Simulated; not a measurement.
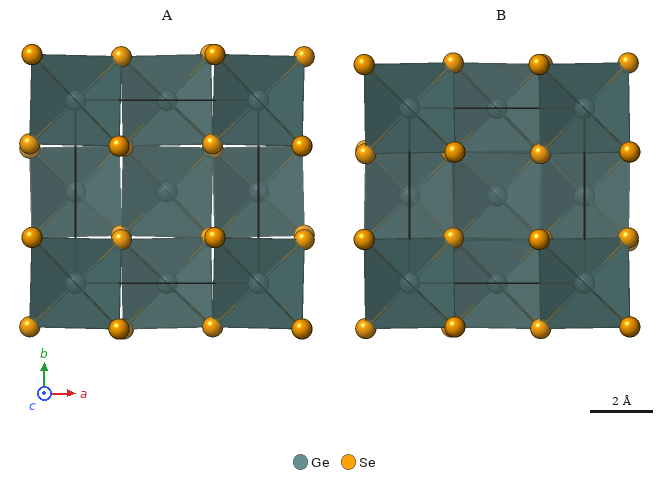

Two geometries of solid GeSe₂ (set up in I-42d), drawn at one scale. One is the start of a relaxation, the other its converged end. A polyhedral model of the conventional cell (2 times the calculation's cell), seen along the c axis. Lengths and directions refer to the drawn axes.

The calculation used DFT PBE+D3(BJ)+ATM, scalar-relativistic, plane waves, PAW. Set-up: plane-wave cutoff 420 eV; k-point mesh 6 × 6 × 6; occupations gaussian; smearing width 0.02 eV; no spin polarisation; cell and atoms relaxed; force threshold 0.01 eV/Å; at most 60 steps.

### Which of the two is the end point?

Structure B is the relaxed one. Case: dispersion relaxed: D3(BJ)+ATM. The largest moves relative to the cell, 0.12 Å, are those of Se atoms. Ge stays in place. The drawn cell changes as follows: a = b 5.937 → 5.677 Å (−4.4 %), c 9.571 → 9.903 Å (+3.5 %); the volume changes by −5.4 %. Near-neighbour distances that change, for instance: Ge–Se 2.373 → 2.390 Å. Bond angles that change, for instance: Ge–Se–Ge 106.9° → 104.0°. The space group stays I-42d (No. 122). The energy falls by 8.6 meV per atom in 6 accepted moves (7 points after the start). Largest force component: 0.31 eV/Å at the start, under 0.0001 eV/Å at the end. The pressure goes from 0.46 to 0.00 GPa. The SCF was repeated once at an unchanged geometry on a basis and grid sized afresh for the cell, which shifted the energy by 0.1 meV per atom at most.

Timing: the PBE+D3(BJ)+ATM cell relaxation behind this (6 atoms in its input) needed 3 min of wall time on one thread of Intel Xeon Platinum 8259CL (Skylake/Cascade Lake), with a peak memory of 0.61 GiB. The command was `dft run input.yaml --threads 1 --pin off --max-ram 2560MiB --backend cpu --events-out ev --progress --plain --runs-dir out`. The host was shared with other jobs. The program was a development build.
